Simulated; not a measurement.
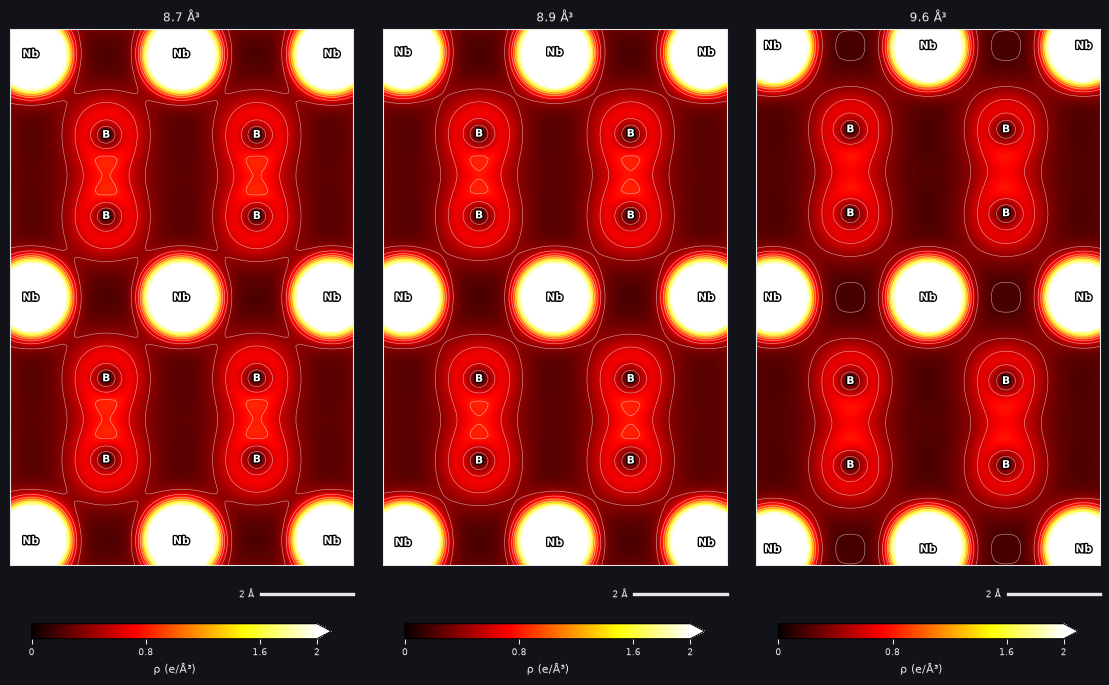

NbB2. The valence charge density (pseudo) of cells scaled evenly to different volumes (given per atom above each panel), on the (110) plane of each (indices in the axes of the cell below), at one length scale and on one colour scale.

Level of theory: Kohn-Sham DFT of a periodic cell, r2SCAN with D4, built-in PAW.

In a PAW calculation such maps are meaningful between the atoms, not at the nuclei.

The largest cell:

```
Nb B
1.0
     3.14653    0.00000    0.00000
    -1.57326    2.72497    0.00000
     0.00000    0.00000    3.37084
Nb B
1 2
Direct
  0.00000 0.00000 0.00000
  0.66667 0.33333 0.50000
  0.33333 0.66667 0.50000
```

| volume (Å³/atom) | B–B contact in the plane (Å) | ρ at its midpoint (e/Å³) | pressure (GPa) | 
| --- | --- | --- | --- |
| 8.73 | 1.758 | 0.808 | 15.8 | 
| 8.91 | 1.770 | 0.792 | 8.6 | 
| 9.09 | 1.782 | ? | ? | 
| 9.63 | 1.817 | 0.732 | −14.0 | 

**Estimate the missing row, and compare with the calculation.**

Over the known rows ln ρ falls by 1.67 per Å of B–B distance (a least-squares line), which gives 0.776 e/Å³ at 1.782 Å; the calculation gives 0.776 e/Å³. For the pressure, a straight line in volume between the neighbouring rows gives 3.0 GPa; the calculation gives 2.1, lower because pressure rises ever faster on compression.

Time and hardware: 4 timed runs behind this (r2SCAN+D4 single point; inputs of 3 atoms) needed 3.1 to 3.4 s of wall time each, on 2 threads of Arm Neoverse V1. Launch command: `dft run input.yaml --threads 2 --pin off --max-ram 5120MiB --backend cpu --events-out ev --progress --plain --runs-dir out`. The hosts were shared, and the program was a development build.
